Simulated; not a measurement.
# Two runs on LaIrSi3

System: LaIrSi3 (5 atoms in the cell).
Method of the first run: Kohn-Sham DFT of a periodic cell, PBE, built-in PAW, no spin polarisation.

The structure derives from an entry of the Crystallography Open Database. Text and figures count atoms from 1; the logs count them from 0 in places.

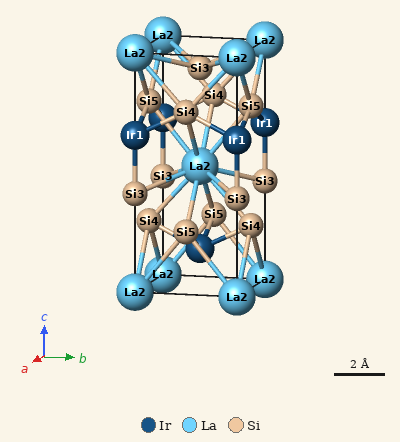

Fig. 1: The starting structure (ball-and-stick view of the cell 2 times as large as that of the calculation, set on its symmetry axes, seen slightly off an axis; atoms are numbered from 1 in the order of the input).

### The input, the first run
```yaml
crystal:
  lattice:
    - [-2.139, 2.139, 4.915]
    - [2.139, -2.139, 4.915]
    - [2.139, 2.139, -4.915]
  atoms:
    - { symbol: Ir, position: [0.6553, 0.6553, 0.0] }
    - { symbol: La, position: [0.0, 0.0, 0.0] }
    - { symbol: Si, position: [0.4112, 0.4112, 0.0] }
    - { symbol: Si, position: [0.2615, 0.7615, 0.5] }
    - { symbol: Si, position: [0.7615, 0.2615, 0.5] }
hamiltonian:
  xc: pbe
  pseudopotentials: { kind: paw }
kpoints:
  mp_grid: { grid: [7, 7, 7] }
scf:
  occupations: { method: fermi_dirac, width: 0.05 }
output:
  forces: true
  stress: true
  eigenvalues: true
relax:
  f_tol: 0.01
  max_steps: 40
  cell: { stress_tol: 0.05 }
```

Launched with:
```bash
dft run input.yaml --threads 2 --pin off --max-ram 5632MiB --backend cpu --events-out ev --progress --plain --runs-dir out
```

Hardware: 2 threads of Arm Neoverse N1, 24 GiB of memory available, shared host.

### Output, shortened to warnings, some set-up lines, iterations and results (the first run)
```
Basis set: ecut = 420 eV, 1753 PW (Γ), exchange–correlation on 80×80×80 points (8 copies of the dense FFT grid, shifted against one another)
Symmetry: 8 space group operations
k-points: 40 of 343 (time reversal used)
Initial density: superposition of atomic densities (neutral atoms: chi_scale 0, normalization atom), corrected by the library's trained network
[...]
SCF iter   1: F=—  HF=-20097.089854 eV  |F-HF|=—  |Δ(HF+E_count)|=         —  Δρ=3.59e-3  dr2=1.04e-2  ethr=1.77e-3  ⟨swp⟩=6.0  Hψ=4668  notcnv=0
SCF iter   2: F=—  HF=-20097.090409 eV  |F-HF|=—  |Δ(HF+E_count)|=   5.55e-4  Δρ=2.07e-3  dr2=3.95e-3  ethr=2.59e-5  ⟨swp⟩=2.2  Hψ=1868  notcnv=0
SCF iter   3: F=—  HF=-20097.090569 eV  |F-HF|=—  |Δ(HF+E_count)|=   1.60e-4  Δρ=9.58e-4  dr2=1.44e-3  ethr=9.87e-6  ⟨swp⟩=2.0  Hψ=1436  notcnv=0
SCF iter   4: F=—  HF=-20097.090340 eV  |F-HF|=—  |Δ(HF+E_count)|=   2.29e-4  Δρ=2.06e-4  dr2=5.05e-5  ethr=3.60e-6  ⟨swp⟩=2.0  Hψ=1350  notcnv=0
SCF iter   5: F=—  HF=-20097.090344 eV  |F-HF|=—  |Δ(HF+E_count)|=   3.54e-6  Δρ=7.02e-5  dr2=5.45e-6  ethr=1.26e-7  ⟨swp⟩=2.0  Hψ=1590  notcnv=0
[... 34 lines ...]
SCF iter   3: F=—  HF=-20097.107815 eV  |F-HF|=—  |Δ(HF+E_count)|=   4.48e-6  Δρ=2.08e-6  dr2=5.38e-9  ethr=1.09e-10  ⟨swp⟩=2.1  Hψ=1722  notcnv=0
SCF iter   4: F=—  HF=-20097.107815 eV  |F-HF|=—  |Δ(HF+E_count)|=   4.02e-9  Δρ=4.92e-7  dr2=2.64e-10  ethr=1.35e-11  ⟨swp⟩=2.0  Hψ=1329  notcnv=0
SCF iter   5: F=-20097.107815 eV  HF=-20097.107815 eV  |F-HF|=3.64e-12  |Δ(HF+E_count)|=  4.37e-11  Δρ=1.26e-7  dr2=2.50e-11  ethr=1.00e-12  ⟨swp⟩=5.6  Hψ=4216  notcnv=0
SCF 6 converged in 5 iterations: F = -20097.107815 eV  dr2 = 2.50e-11
relax step   6: F+E_penalty+E_count = -20097.10781544 eV  Δ(F+E_penalty+E_count) = -2.775e-4 eV  max|allowed force component| = 3.891e-3 eV/Å  Δτ_max = 0.0000 Å  P = +0.006 …
basis re-selected at this cell: Δ(F+E_penalty+E_count) = -2.775e-4 eV, ΔP = +0.001 GPa vs the last step (what re-selecting the basis moved, of the pressure what is left beyond the Pulay correction that the steps carried, after the strain that the cell walked since its last selection, with what the …
SCF converged after 5 iterations
Free energy (F): -20097.107815 eV
Harris-Foulkes:  -20097.107815 eV  (|F-HF|=3.64e-12)
Internal energy: -20097.095954 eV  (E = F + TS)
E sigma→0 (E₀):  -20097.101885 eV
Entropy (-TS):   -0.011862 eV (-2.372 meV/atom)
Fermi energy:    13.258381 eV
--- Per-component energies (eV) ---
  E_band       = -215.736284
  E_kinetic    = 940.885920
  E_local      = -2514.865519  (includes V_loc(G=0)·N_el)
  E_nonlocal   = 244.237705
  E_hartree    = 1005.112485
  E_xc         = -576.687350
  E_vxc        = -593.082380  (∫ρ·V_xc dr)
  E_paw        = -16178.087206  (= ΣΔE_a)
  E_vpaw       = -303.137077  (= ΣTr[D̂ρ^β])
  E_aug_tail   = 0.000096  (compensation charges beyond the density's cutoff)
  E_ewald      = -3017.692085
  E_smearing   = -0.011862  (= −TS)
  E_closure    = 0.000000  (closes the sum)
  Σ components = -20097.107815   (vs F -20097.107815, Δ=0.00e0)
--- Forces (eV/Å), atoms counted from 1 ---
  atom   1  Ir     0.00000000     0.00000000    -0.00389021
  atom   2  La     0.00000000    -0.00000000    -0.00015169
  atom   3  Si    -0.00000000    -0.00000000     0.00362819
  atom   4  Si    -0.00000000     0.00000000     0.00020777
  atom   5  Si     0.00000000    -0.00000000     0.00020777
  max |Σ_I F_I| component: 1.83e-6 eV/Å
--- Stress (GPa, compression-positive) ---
        0.005963       0.000000      -0.000000
        0.000000       0.005963      -0.000000
       -0.000000      -0.000000       0.004955
  P = ⅓ Tr σ = 0.0056 GPa (0.056 kbar)
--- Relaxed structure (5 steps of the walk, 5 accepted, 1 SCFs on fresh bases) ---
  F+E_penalty+E_count = -20097.10781544 eV   max|allowed force component| = 3.891e-3 eV/Å   (the final SCF, on the basis selected at the relaxed cell)
  cell:  # Å, volume = 91.3945 Å³
    - [-2.1489187065803206, 2.1489187065803206, 4.947890045458618]
    - [2.1489187065803206, -2.1489187065803206, 4.947890045458618]
    - [2.1489187065803206, 2.1489187065803206, -4.947890045458618]
  atoms:
[...]
```

For the second run the input was changed thus:
```diff
+  dispersion: d4
```

Predict how the results change.

The total energies belong to different models, so their difference says nothing on which is more stable or more accurate. The volume per atom goes from 18.28 to 17.68 Å³. The SCF takes 34 iterations over all geometry steps against 32.

### Output, shortened to warnings, some set-up lines, iterations and results (the second run)
```
Basis set: ecut = 420 eV, 1753 PW (Γ), exchange–correlation on 80×80×80 points (8 copies of the dense FFT grid, shifted against one another)
Symmetry: 8 space group operations
k-points: 40 of 343 (time reversal used)
Initial density: superposition of atomic densities (neutral atoms: chi_scale 0, normalization atom), corrected by the library's trained network
[...]
SCF iter   1: F=—  HF=-20099.542715 eV  |F-HF|=—  |Δ(HF+E_count)|=         —  Δρ=3.59e-3  dr2=1.04e-2  ethr=1.77e-3  ⟨swp⟩=6.0  Hψ=4668  notcnv=0
SCF iter   2: F=—  HF=-20099.543270 eV  |F-HF|=—  |Δ(HF+E_count)|=   5.55e-4  Δρ=2.07e-3  dr2=3.95e-3  ethr=2.59e-5  ⟨swp⟩=2.2  Hψ=1868  notcnv=0
SCF iter   3: F=—  HF=-20099.543430 eV  |F-HF|=—  |Δ(HF+E_count)|=   1.60e-4  Δρ=9.58e-4  dr2=1.44e-3  ethr=9.87e-6  ⟨swp⟩=2.0  Hψ=1436  notcnv=0
SCF iter   4: F=—  HF=-20099.543201 eV  |F-HF|=—  |Δ(HF+E_count)|=   2.29e-4  Δρ=2.06e-4  dr2=5.05e-5  ethr=3.60e-6  ⟨swp⟩=2.0  Hψ=1350  notcnv=0
SCF iter   5: F=—  HF=-20099.543205 eV  |F-HF|=—  |Δ(HF+E_count)|=   3.54e-6  Δρ=7.02e-5  dr2=5.45e-6  ethr=1.26e-7  ⟨swp⟩=2.0  Hψ=1590  notcnv=0
[... 36 lines ...]
SCF iter   3: F=—  HF=-20099.563399 eV  |F-HF|=—  |Δ(HF+E_count)|=   2.33e-8  Δρ=1.52e-6  dr2=3.18e-9  ethr=7.70e-11  ⟨swp⟩=2.0  Hψ=1771  notcnv=0
SCF iter   4: F=—  HF=-20099.563399 eV  |F-HF|=—  |Δ(HF+E_count)|=  2.47e-10  Δρ=6.14e-7  dr2=4.62e-10  ethr=7.94e-12  ⟨swp⟩=2.0  Hψ=1347  notcnv=0
SCF iter   5: F=-20099.563399 eV  HF=-20099.563399 eV  |F-HF|=1.46e-11  |Δ(HF+E_count)|=  1.46e-11  Δρ=1.57e-7  dr2=4.43e-11  ethr=1.00e-12  ⟨swp⟩=4.6  Hψ=4579  notcnv=0
SCF 6 converged in 5 iterations: F = -20099.563399 eV  dr2 = 4.43e-11
relax step   6: F+E_penalty+E_count = -20099.56339869 eV  Δ(F+E_penalty+E_count) = +2.805e-4 eV  max|allowed force component| = 1.803e-3 eV/Å  Δτ_max = 0.0000 Å  P = +0.002 …
basis re-selected at this cell: Δ(F+E_penalty+E_count) = +2.805e-4 eV, ΔP = -0.001 GPa vs the last step (what re-selecting the basis moved, of the pressure what is left beyond the Pulay correction that the steps carried, after the strain that the cell walked since its last selection, with what the …
SCF converged after 5 iterations
Free energy (F): -20099.563399 eV
Harris-Foulkes:  -20099.563399 eV  (|F-HF|=1.46e-11)
Internal energy: -20099.552633 eV  (E = F + TS)
E sigma→0 (E₀):  -20099.558016 eV
Entropy (-TS):   -0.010766 eV (-2.153 meV/atom)
Fermi energy:    13.801308 eV
--- Per-component energies (eV) ---
  E_band       = -196.032665
  E_kinetic    = 945.000441
  E_local      = -2466.243397  (includes V_loc(G=0)·N_el)
  E_nonlocal   = 244.811274
  E_hartree    = 989.565353
  E_xc         = -578.359668
  E_vxc        = -595.313851  (∫ρ·V_xc dr)
  E_paw        = -16178.395900  (= ΣΔE_a)
  E_vpaw       = -303.417945  (= ΣTr[D̂ρ^β])
  E_aug_tail   = 0.000091  (compensation charges beyond the density's cutoff)
  E_ewald      = -3053.435032
  E_disp       = -2.495795  (pairwise vdW)
  E_smearing   = -0.010766  (= −TS)
  E_closure    = 0.000000  (closes the sum)
  Σ components = -20099.563399   (vs F -20099.563399, Δ=0.00e0)
--- Forces (eV/Å), atoms counted from 1 ---
  atom   1  Ir     0.00000000    -0.00000000     0.00024981
  atom   2  La     0.00000000     0.00000000    -0.00138260
  atom   3  Si    -0.00000000    -0.00000000     0.00180273
  atom   4  Si    -0.00000000     0.00000000    -0.00033505
  atom   5  Si     0.00000000    -0.00000000    -0.00033505
  max |Σ_I F_I| component: 1.61e-7 eV/Å
--- Stress (GPa, compression-positive) ---
        0.002512      -0.000000      -0.000000
       -0.000000       0.002512       0.000000
       -0.000000      -0.000000       0.002018
  P = ⅓ Tr σ = 0.0023 GPa (0.023 kbar)
--- Relaxed structure (5 steps of the walk, 5 accepted, 1 SCFs on fresh bases) ---
  F+E_penalty+E_count = -20099.56339869 eV   max|allowed force component| = 1.803e-3 eV/Å   (the final SCF, on the basis selected at the relaxed cell)
  cell:  # Å, volume = 88.4005 Å³
    - [-2.1230409686487746, 2.1230409686487746, 4.903179435486088]
    - [2.1230409686487746, -2.1230409686487746, 4.903179435486088]
    - [2.1230409686487746, 2.1230409686487746, -4.903179435486088]
  atoms:
[...]
```

### The two runs side by side

```tsv
quantity	the first run	the second run
outcome	converged	converged
free energy per atom (eV)	−4019.4216	−4019.9127
energy per atom, smearing taken to zero (eV)	−4019.4204	−4019.9116
gap on the mesh (eV)	0.00	0.00
pressure (GPa)	0.01	0.00
volume per atom (Å³)	18.28	17.68
largest force (eV/Å)	0.004	0.002
SCF iterations	32	34
irreducible k-points	40	40
wall time (shared host)	64 s	68 s
```

For both runs: Spin–orbit coupling is left out, which matters for Ir.
